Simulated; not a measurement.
**Ti$_{3}$Al: 6 runs along one coordinate**

System: Ti$_{3}$Al (Amm2, 4 atoms in the cell).
Method: DFT PBE, scalar-relativistic, plane waves, PAW, PAW set soft_1, no spin polarisation.

The 6 runs differ only in the geometry, by a shift of atoms along one path in a fixed cell. The shift s is measured from run 4: Ti1 moves along the Cartesian direction (0.00, −1.00, 0.00), and Ti2, Ti3 and Al4 with it in fixed proportion. The structure derives from a Materials Project entry.

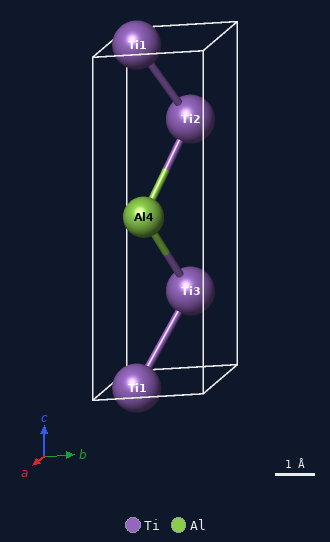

Figure 1. The structure of run 4 (ball-and-stick view of the cell of the calculation, seen slightly off an axis; atoms are numbered from 1 in the order of the input). An atom can appear more than once, as a periodic image.

## Input of run 4
```yaml
crystal:
  lattice:
    - [2.9297375378, 0.0, 0.0]
    - [-1.4648687689, 2.5372271341, 0.0]
    - [0.0, 0.0, 9.2315308735]
  atoms:
    - { symbol: Ti, position: [0.6444573819, 0.2889147638, 0.0] }
    - { symbol: Ti, position: [0.3403456446, 0.6806912891, 0.75045757] }
    - { symbol: Ti, position: [0.3403456446, 0.6806912891, 0.24954243] }
    - { symbol: Al, position: [0.6811867888, 0.3623735775, 0.5] }
basis:
  ecutwfc: 520.0
kpoints:
  mp_grid: { grid: [15, 15, 6] }
hamiltonian:
  xc: pbe
  pseudopotentials: { kind: paw, paw: { folder: soft_1 } }
scf:
  occupations: { method: gaussian, width: 0.15 }
output:
  forces: true
  stress: true
  eigenvalues: true
```

Command:
```bash
dft run input.yaml --threads 2 --pin off --max-ram 4096MiB --backend cpu --events-out ev --progress --plain --runs-dir out
```

Lattice vectors (Å) and fractional positions of run 4:
```
   2.929738    0.000000    0.000000
  -1.464869    2.537227    0.000000
   0.000000    0.000000    9.231531
Ti  0.644457  0.288915  0.000000
Ti  0.340346  0.680691  0.750458
Ti  0.340346  0.680691  0.249542
Al  0.681187  0.362374  0.500000
```

Run 3 differs from it as follows:
```diff
-    - { symbol: Ti, position: [0.6444573819, 0.2889147638, 0.0] }
-    - { symbol: Ti, position: [0.3403456446, 0.6806912891, 0.75045757] }
-    - { symbol: Ti, position: [0.3403456446, 0.6806912891, 0.24954243] }
-    - { symbol: Al, position: [0.6811867888, 0.3623735775, 0.5] }
+    - { symbol: Ti, position: [0.6888759515, 0.3777519029, 0.0] }
+    - { symbol: Ti, position: [0.3263210221, 0.6526420442, 0.75045757] }
+    - { symbol: Ti, position: [0.3263210221, 0.6526420442, 0.24954243] }
+    - { symbol: Al, position: [0.6521465446, 0.3042930892, 0.5] }
```

## Results, with one run withheld

| run | shift s of Ti1 (Å) | free energy per atom, from the lowest run given (meV) | pressure (GPa) | force along the path (eV/Å) |
| --- | --- | --- | --- | --- |
| 1 | −0.4507 | 28.28 | −0.14 | 0.674 |
| 2 | −0.3380 | 11.11 | −0.07 | 0.523 |
| 3 | −0.2254 | ? | ? | ? |
| 4 | 0.0000 | 0.00 | −0.02 | −0.319 |
| 5 | 0.1126 | 14.09 | −0.14 | −0.689 |
| 6 | 0.2253 | 38.92 | −0.37 | −1.074 |

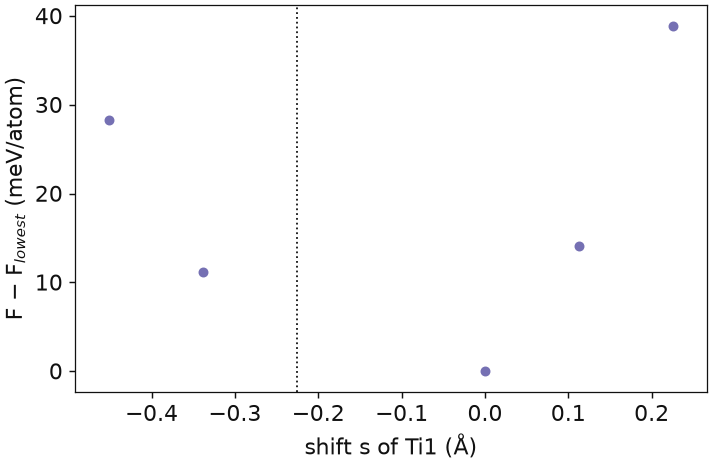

Figure 2. Free energy per atom of the runs given; the dotted line marks run 3.

Fit the runs given and predict run 3.

A cubic polynomial in the coordinate, fitted to the 5 runs given, misses them by at most 0.06 meV per atom. With x = s + 0.0902, it reads F = −4.1242 + 14.291 x + 341.47 x² + 145.38 x³ (meV per atom). At run 3 it gives −0.17 meV per atom, and the run itself gives −0.35. The slope of the fit gives a force −dF/ds of 0.280 eV/Å along the path (summed over the atoms that move), and the printed forces give 0.281 eV/Å. The fit has its minimum at s = −0.1114 Å.

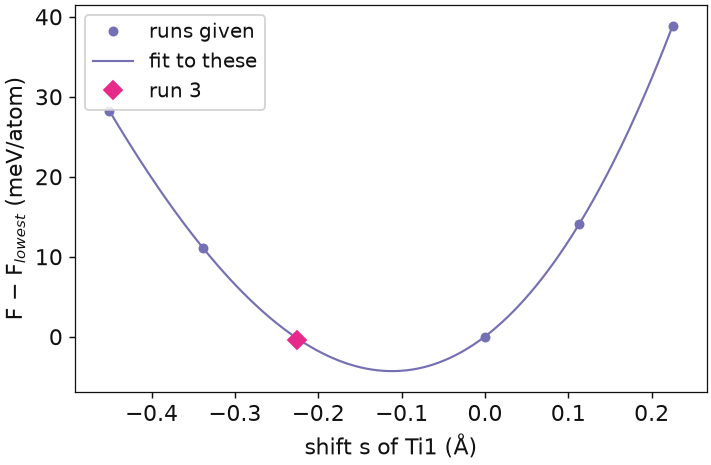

Figure 3. The fit and the withheld run.

## Output, shortened to warnings, some set-up lines, iterations and results (run 3)
```
Basis set: ecut = 520 eV, 1907 PW (Γ), exchange–correlation on 48×48×144 points (8 copies of the dense FFT grid, shifted against one another)
Symmetry: 4 space group operations
k-points: 256 of 1350 (time reversal used)
Initial density: superposition of atomic densities (chi_scale 0.1, normalization cell, long waves kept (reshape's long-wave potential 0.04 eV rms))
[...]
SCF iter   1: F=—  HF=-8037.907743 eV  |F-HF|=—  |Δ(HF+E_count)|=         —  Δρ=5.16e-2  dr2=5.48e0  ethr=3.10e-3  ⟨swp⟩=4.7  Hψ=22283  notcnv=0
SCF iter   2: F=—  HF=-8037.322878 eV  |F-HF|=—  |Δ(HF+E_count)|=   5.85e-1  Δρ=2.51e-2  dr2=1.88e0  ethr=3.10e-3  ⟨swp⟩=2.1  Hψ=10785  notcnv=0  defer=10
SCF iter   3: F=—  HF=-8037.055843 eV  |F-HF|=—  |Δ(HF+E_count)|=   2.67e-1  Δρ=5.75e-3  dr2=1.19e-1  ethr=3.10e-3  ⟨swp⟩=2.0  Hψ=8666  notcnv=0  defer=10
SCF iter   4: F=—  HF=-8037.036622 eV  |F-HF|=—  |Δ(HF+E_count)|=   1.92e-2  Δρ=1.26e-3  dr2=3.26e-3  ethr=3.06e-4  ⟨swp⟩=1.5  Hψ=8626  notcnv=0  defer=6
SCF iter   5: F=—  HF=-8037.036394 eV  |F-HF|=—  |Δ(HF+E_count)|=   2.28e-4  Δρ=3.79e-4  dr2=2.43e-4  ethr=8.36e-6  ⟨swp⟩=2.0  Hψ=7990  notcnv=0  defer=6
SCF iter   6: F=—  HF=-8037.036366 eV  |F-HF|=—  |Δ(HF+E_count)|=   2.78e-5  Δρ=9.36e-5  dr2=1.08e-5  ethr=6.23e-7  ⟨swp⟩=1.6  Hψ=6705  notcnv=0  defer=6
SCF iter   7: F=—  HF=-8037.036348 eV  |F-HF|=—  |Δ(HF+E_count)|=   1.82e-5  Δρ=1.88e-5  dr2=2.83e-7  ethr=2.76e-8  ⟨swp⟩=2.1  Hψ=7882  notcnv=0  defer=6
SCF iter   8: F=-8037.036348 eV  HF=-8037.036348 eV  |F-HF|=2.30e-8  |Δ(HF+E_count)|=   4.90e-8  Δρ=4.30e-6  dr2=2.74e-8  ethr=2.56e-10  ⟨swp⟩=5.3  Hψ=24474  notcnv=0
SCF 1 converged in 8 iterations: F = -8037.036348 eV  dr2 = 2.74e-8
SCF converged after 8 iterations
Free energy (F): -8037.036348 eV
Harris-Foulkes:  -8037.036348 eV  (|F-HF|=2.30e-8)
Internal energy: -8036.993272 eV  (E = F + TS)
E sigma→0 (E₀):  -8037.014810 eV
Entropy (-TS):   -0.043076 eV (-10.769 meV/atom)
Fermi energy:    11.698947 eV
--- Per-component energies (eV) ---
  E_band       = -504.758929
  E_kinetic    = 864.469707
  E_local      = -3698.886643  (includes V_loc(G=0)·N_el)
  E_nonlocal   = 191.467270
  E_hartree    = 1564.056490
  E_xc         = -386.028403
  E_vxc        = -465.340752  (∫ρ·V_xc dr)
  E_paw        = -3595.674194  (= ΣΔE_a)
  E_vpaw       = -524.578675  (= ΣTr[D̂ρ^β])
  E_aug_tail   = -0.000087  (compensation charges beyond the density's cutoff)
  E_ewald      = -2976.397412
  E_smearing   = -0.043076  (= −TS)
  E_closure    = -0.000000  (closes the sum)
  Σ components = -8037.036348   (vs F -8037.036348, Δ=0.00e0)
--- Forces (eV/Å), atoms counted from 1 ---
  atom   1  Ti     0.00000000    -0.19287158     0.00000000
  atom   2  Ti     0.00000000     0.05603905    -0.00227095
  atom   3  Ti     0.00000000     0.05603905     0.00227095
  atom   4  Al     0.00000000     0.08079343     0.00000000
  max |Σ_I F_I| component: 4.47e-8 eV/Å
--- Stress (GPa, compression-positive) ---
        0.746212       0.000000       0.000000
        0.000000      -0.835462       0.000000
        0.000000       0.000000       0.067793
  P = ⅓ Tr σ = -0.0072 GPa (-0.072 kbar)
```

Run times: 6 timed runs behind this (PBE single point; inputs of 4 atoms) took 41 s of wall time each, on 2 threads of Arm Neoverse N1. The hosts were shared with other jobs. The program was a development build.
